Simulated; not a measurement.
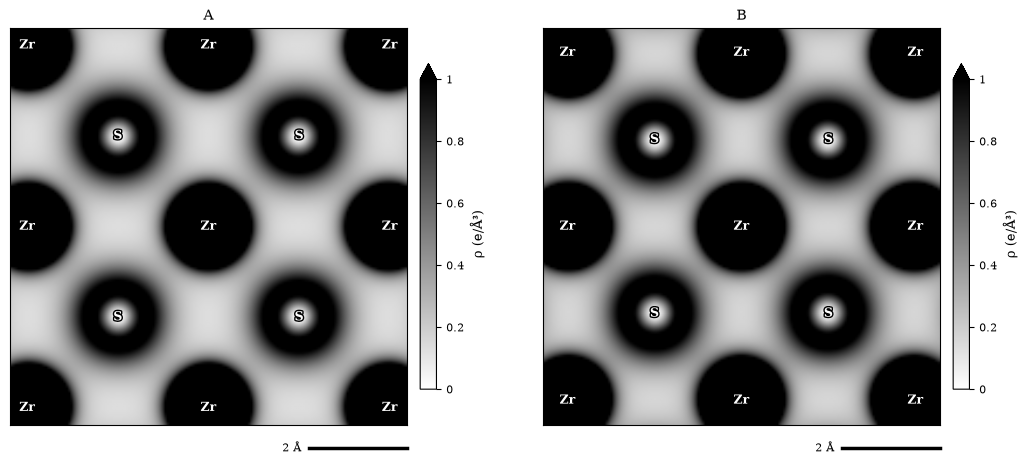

ZrS. The valence electron density of two cells that differ in size, on the (011) plane of each (indices in the axes of the calculation cell), at one length scale and on one colour scale: A has 17.8 Å³ an atom and B 15.7.

These are results of an electronic-structure code, DFT PBEsol, scalar-relativistic, plane waves, PAW, not measurements.

The density is the valence pseudo-density of a PAW calculation; it isn't the true density close to the nuclei.

What changes from the larger cell to the smaller?

From the larger cell to the smaller, Zr–S goes from 2.61 to 2.50 Å, and the density at its midpoint from 0.35 to 0.42 e/Å³; the pressure goes from −4.1 to 17 GPa.

Timing: of two timed runs behind this (PBEsol single point), the shorter needed 8.5 s of wall time and the longer 8.6 s, on one thread of Intel Xeon Platinum 8259CL (Skylake/Cascade Lake). Shared hosts; development build.
